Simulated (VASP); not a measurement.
System: KMgF₃ (space group Pm-3m).

How it was computed, with VASP 6.6.1: plane-wave DFT, no spin polarisation; energies at scaled volumes of the given cell, shape and fractions fixed, counted from the fit's minimum, third-order Birch-Murnaghan fit. All runs: no spin polarisation.

k mesh 6×6×6; occupations Gaussian; smearing width 0.02 eV; wave cutoff 520 eV.

Settings that differ: r2SCAN: potentials VASP-PAW-PBE-potentials,-recommended; LDA: potentials VASP-PAW-LDA-potentials,-recommended.

Predict the pressure against volume, with one curve for each functional. The cases: r2SCAN; LDA.

The fitted equilibrium volumes, smallest first, are LDA 11.871, r2SCAN 12.573 Å³/atom. The fitted bulk moduli, smallest first, are r2SCAN 79.4, LDA 88.8 GPa. For r2SCAN, the pressure falls from 3.63 GPa at volume 12.02 Å³/atom to −2.91 GPa at 13.02 Å³/atom, and changes sign near 12.52 Å³/atom. For LDA, the pressure falls from 4.24 GPa at volume 11.33 Å³/atom to −3.03 GPa at 12.27 Å³/atom, and changes sign near 11.83 Å³/atom.

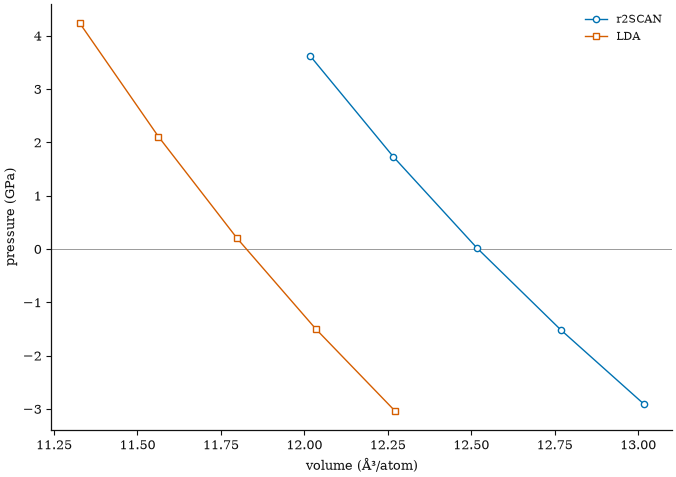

Wall time of the runs with 5 atoms in the input: LDA equation of state (6 runs), 10 to 61 s each on 2 MPI ranks of AMD EPYC 7R13 (Zen 3); r2SCAN equation of state (6 runs), 94 s to 10 min each on 2 MPI ranks of Intel Xeon Platinum 8375C (Ice Lake). Each time covers all that its run computed. The hosts were shared with other jobs.
